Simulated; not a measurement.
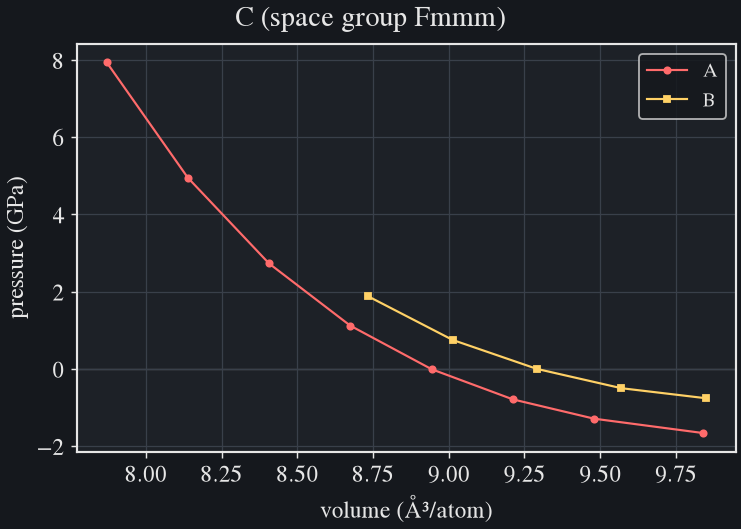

Plotted: pressure against volume, with one curve for each functional, for C (space group Fmmm). The labels are replaced by letters. In alphabetical order the cases are: PBE + D3(BJ); r2SCAN.

Computed with an electronic-structure code: third-order Birch-Murnaghan fit to density functional energies at scaled volumes of the given relaxed cell, shape and atoms relaxed at each volume; energies count from the fitted minimum; plane waves with PAW datasets, Γ-centred k mesh. All runs: no spin polarisation.

- k mesh: 18×18×6
- occupations: Gaussian
- smearing width: 0.1 eV

Q: Which letter stands for which functional?

A: A: PBE + D3(BJ); B: r2SCAN.

Keep in mind: a crossing between the sampled k points may be missed (r2SCAN); bands touch, and spin-orbit coupling could open a gap; pressure derivative unusual; structure snapped to symmetry (PBE + D3(BJ)).

Cost: 13 of the runs behind this (inputs of 4 atoms) took 66 s to 4 min of wall time each (median 80 s), on one thread of AMD EPYC (Zen 3) or Arm Neoverse V1. The hosts were shared, and the program was a development build.
